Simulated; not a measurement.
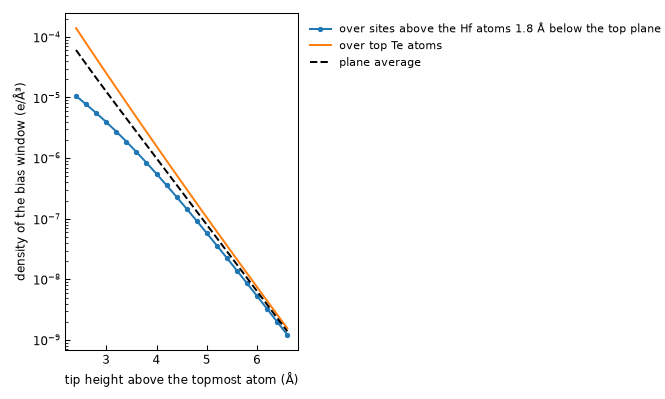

Approach curves over monolayer HfTe2 at a sample bias of −1.00 V.

Images follow the Tersoff–Hamann model: the current is the local density of the sample's states between the Fermi level and the bias, at the tip's centre. Bias windows are sharp sums over the levels of the k mesh.

All numbers here come from DFT PBE+D3(BJ), scalar-relativistic, plane waves, PAW. Cutoff 420 eV, 24 × 24 k-points, Gaussian smearing 0.05 eV, dipole correction. No spin polarisation. Spin–orbit coupling is left out; with Te and Hf it can shift levels and gaps. The run warns that the functional's potential is rough in the thin density of the vacuum, where the tip is; weak contrasts and barriers may feel it.

Estimate the decay constant and the apparent barrier, and compare with the vacuum level, which the run puts 4.63 eV above zero bias.

Near 4 Å the plane average falls as exp(−2.52 z/Å), a factor of 12 per ångström, which gives an apparent barrier of 6.1 eV (0.952 eV Å² times the slope squared). The apparent barrier is above 4.63 eV. At 4 Å the 0.25 eV of states nearest the highest filled state carry 29 % of the density. The value exceeds even the 5.63 eV between the vacuum level and the deepest states of the window, so their depth alone doesn't explain it. States away from the zone centre decay faster, since their momentum along the surface adds to the barrier, and that may account for the rest.

Cost: 3 timed runs behind this (inputs of 3 atoms) needed 9.5 to 29 s of wall time each, on one thread of AMD EPYC 9R45 (Zen 5). For example: PBE+D3(BJ) relaxation, 9.5 s. Launch command: `dft run input.yaml --threads 1 --pin off --max-ram 2211MiB --backend cpu --events-out ev --progress --plain --runs-dir out`. The hosts were shared with other jobs. The program was a development build.
